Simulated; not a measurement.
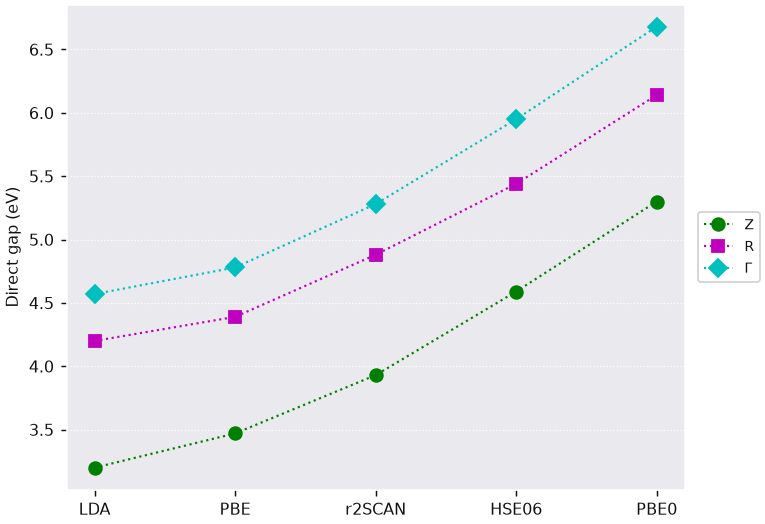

Direct gap at each named k point, by several methods on one cell of PbClF, space group P4/nmm (No. 129), 6 atoms in the cell, relaxed with r2SCAN+rVV10; a = 4.087 Å, c = 7.188 Å (tetragonal axes). All runs are without spin-orbit coupling and carry no moments. In some of the methods the smallest gap is indirect or lies off these points.

Does PBE0 open these direct gaps by one amount over PBE?

The shifts are +1.83 eV at Z, +1.75 eV at R and +1.90 eV at Γ, and at points that aren't plotted +1.76 eV (X), +2.08 eV (M) and +2.09 eV (A): over the named points that both runs hold, a spread of 0.34 eV on a mean of 1.90 eV, so one shift describes them only roughly.

How do the methods rank at Z?

From low to high: LDA 3.20, PBE 3.47, r2SCAN 3.93, HSE06 4.59, PBE0 5.30 eV.

```
method  program  Z (eV)  R (eV)  Γ (eV)
   LDA  unnamed    3.20    4.20    4.57
   PBE  unnamed    3.47    4.39    4.78
r2SCAN  unnamed    3.93    4.88    5.28
 HSE06  unnamed    4.59    5.44    5.95
  PBE0  unnamed    5.30    6.14    6.68
```

Settings. LDA: built-in PAW set, 6×6×4 k mesh, 420 eV cutoff, fixed occupations. PBE: built-in PAW set, 6×6×4 k mesh, 420 eV cutoff, Fermi-Dirac smearing of 0.02 eV. r2SCAN: built-in PAW set, 6×6×4 k mesh, 500 eV cutoff, fixed occupations. HSE06: built-in PAW set, 4×4×2 k mesh, 420 eV cutoff, fixed occupations. PBE0: built-in PAW set, 4×4×2 k mesh, 420 eV cutoff, fixed occupations.

These are five of the 6 methods that were run on this cell. Spin-orbit coupling is left out, which matters for Pb. LDA, r2SCAN, HSE06 and PBE0: the PAW data sets were made with another functional. HSE06 and PBE0: the k mesh is coarse, so the values aren't converged, least of all with exact exchange. Over all k points computed the smallest gap is 4.52 eV in HSE06 and 5.22 eV in PBE0, from the valence top at a point off the named ones to the conduction bottom at Z.

Wall-clock times with 6 atoms in the input: LDA single point, 4.4 s on 2 threads; PBE band structure, 6.3 s on 2 threads; r2SCAN single point, 7.5 s on 2 threads; PBE0 single point, 30 s on one NVIDIA H100 GPU, with 2 threads; HSE06 single point, 60 s on one NVIDIA H100 GPU, with 2 threads. They ran on 2 threads of AMD EPYC 7R13 (Zen 3), plus one NVIDIA H100 GPU for 2 of the runs. This isn't a like-for-like benchmark. The hosts were shared, and the program was a development build.
